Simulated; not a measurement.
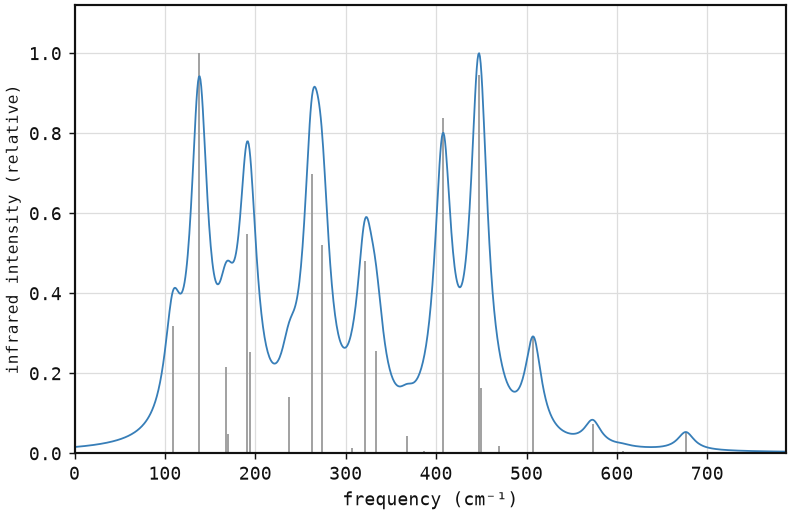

The picture above shows the infrared spectrum of the zone-centre phonons. Lines are broadened by Lorentzians of 22 cm⁻¹ full width; the spectrum is scaled to its strongest line. These are zero-field (TO) frequencies; inactive modes don't show.

How it was computed, with an electronic-structure code: perturbation theory at the zone centre of a relaxed insulator, optical modes (intensities summed over a level), dielectric tensors and Born charges, a negative frequency is imaginary, spin-unpolarised plane waves. Level: PBEsol.

> For which of these solids was it computed?
A. Al₃NO₃, R-3m (No. 166), 9.1 Å³/atom
B. Sc₂Si₂O₇, C2/m (No. 12), 11.5 Å³/atom
C. ZrTiO₄, P2_12_12 (No. 18), 11.2 Å³/atom

C, ZrTiO₄: strongest line at 138.1, highest clear line at 573.2 cm⁻¹. The others give: Al₃NO₃, strongest line at 601.0, highest clear line at 857.1 cm⁻¹; Sc₂Si₂O₇, strongest line at 865.7, highest clear line at 1128.2 cm⁻¹.

For Al₃NO₃, limits of the calculation: empty bands loosely converged; reference bands not vouched for.

For Sc₂Si₂O₇, limits of the calculation: empty bands loosely converged; reference bands not vouched for.

For ZrTiO₄, limits of the calculation: empty bands loosely converged; reference bands not vouched for.

Time and hardware: 3 timed runs behind this (PBEsol phonon) took 36 to 38 s of wall time each, on one NVIDIA H100 GPU, with 2 threads of AMD EPYC 7R13 (Zen 3). The hosts were shared, and the program was a development build.
